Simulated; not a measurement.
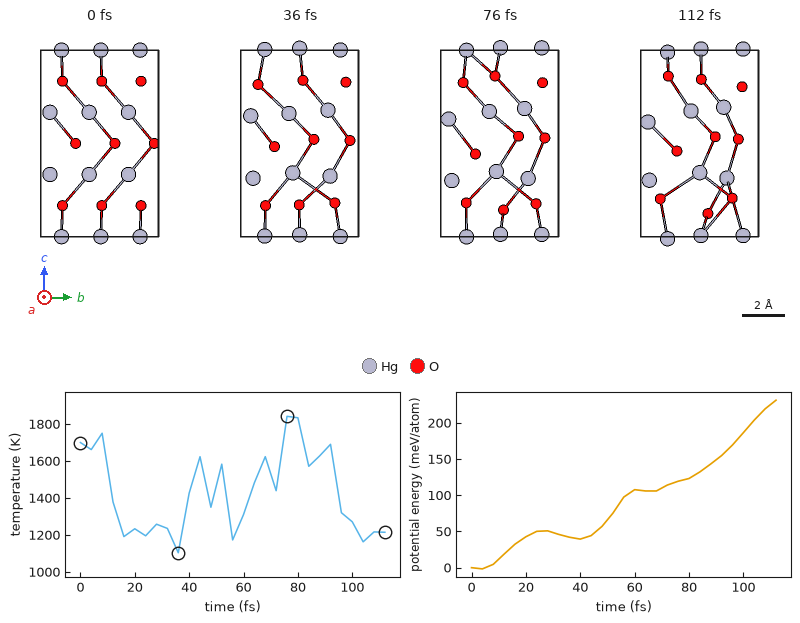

Molecular dynamics of an 18-atom cell of HgO (set up in P3_221), of which 112 fs are on record. Frames and the history of the run. The picture is a ball-and-stick view of the simulation cell, seen along the a axis. Bonds to atoms that aren't drawn are left out.

Computed with an electronic-structure code, DFT PBE+D3(BJ), scalar-relativistic, plane waves, PAW. Settings: plane-wave cutoff 420 eV; k-point mesh 2 × 2 × 2; Fermi-Dirac smearing 0.155 eV; volume 1.06 times that of the reference cell; Langevin thermostat (NVT); set temperature 1800 K; time step 4 fs; friction 0.02 per fs.

Input
```yaml
crystal:
  lattice:
    - [5.7312016167, -3.3089107961, 0.0]
    - [-1.0e-10, 6.6178215923, 0.0]
    - [0.0, 0.0, 9.0735701932]
  atoms:
    - { symbol: Hg, position: [0.255109, 0.510218, 0.0] }
    - { symbol: Hg, position: [0.9217756667, 0.8435513333, 0.0] }
    - { symbol: Hg, position: [0.5884423333, 0.1768846667, 0.0] }
    - { symbol: Hg, position: [0.1564486667, 0.0782243333, 0.6666666667] }
    - { symbol: Hg, position: [0.8231153333, 0.4115576667, 0.6666666667] }
    - { symbol: Hg, position: [0.489782, 0.744891, 0.6666666667] }
    - { symbol: Hg, position: [0.9217756667, 0.0782243333, 0.3333333333] }
    - { symbol: Hg, position: [0.5884423333, 0.4115576667, 0.3333333333] }
    - { symbol: Hg, position: [0.255109, 0.744891, 0.3333333333] }
    - { symbol: O, position: [0.1483083333, 0.2966166667, 0.5] }
    - { symbol: O, position: [0.814975, 0.62995, 0.5] }
    - { symbol: O, position: [0.4816416667, 0.9632833333, 0.5] }
    - { symbol: O, position: [0.37005, 0.185025, 0.1666666667] }
    - { symbol: O, position: [0.0367166667, 0.5183583333, 0.1666666667] }
    - { symbol: O, position: [0.7033833333, 0.8516916667, 0.1666666667] }
    - { symbol: O, position: [0.814975, 0.185025, 0.8333333333] }
    - { symbol: O, position: [0.4816416667, 0.5183583333, 0.8333333333] }
    - { symbol: O, position: [0.1483083333, 0.8516916667, 0.8333333333] }
basis:
  ecutwfc: 420
kpoints:
  mp_grid: { grid: [2, 2, 2], shift: [0.5, 0.5, 0.5] }
hamiltonian:
  xc: pbe
  dispersion: d3bj
scf:
  occupations: { method: fermi_dirac, width: 0.1551 }
  lower_state_search: "off"
  convergence: { dr2_threshold: 1.0e-07 }
output:
  forces: true
  stress: true
md:
  timestep: 4.0
  n_steps: 31
  ensemble: nvt_langevin
  temperature: 1800.0
  initial_velocities: maxwell_boltzmann
  seed: 29615
  friction: 0.02
```

Command:
```bash
dft run input.yaml --threads 4 --pin off --max-ram 5120MiB --backend cpu --events-out ev --progress --plain --runs-dir out
```

Question: Describe the run.

Answer: In the second half of the run the atoms are, in the root-mean-square, this far from where they began (common drift taken out): O 0.51 Å, Hg 0.29 Å. The run lasts only 112 fs, too short to tell vibration from diffusion. The mean temperature in the second half is 1452 K (standard deviation 227 K). The potential energy still changes at the end, so equilibrium isn't shown. The potential energy in the second half lies on average 148 meV per atom above the first frame. The mean pressure there is −2.8 GPa. The time step of 4 fs is long for the fastest vibrations here (lightest element oxygen). The run was cut off by its time limit after 28 steps.

The run took 3.4 min on 4 threads of Arm Neoverse V1, with other jobs on the host, peak memory 1.2 GiB.
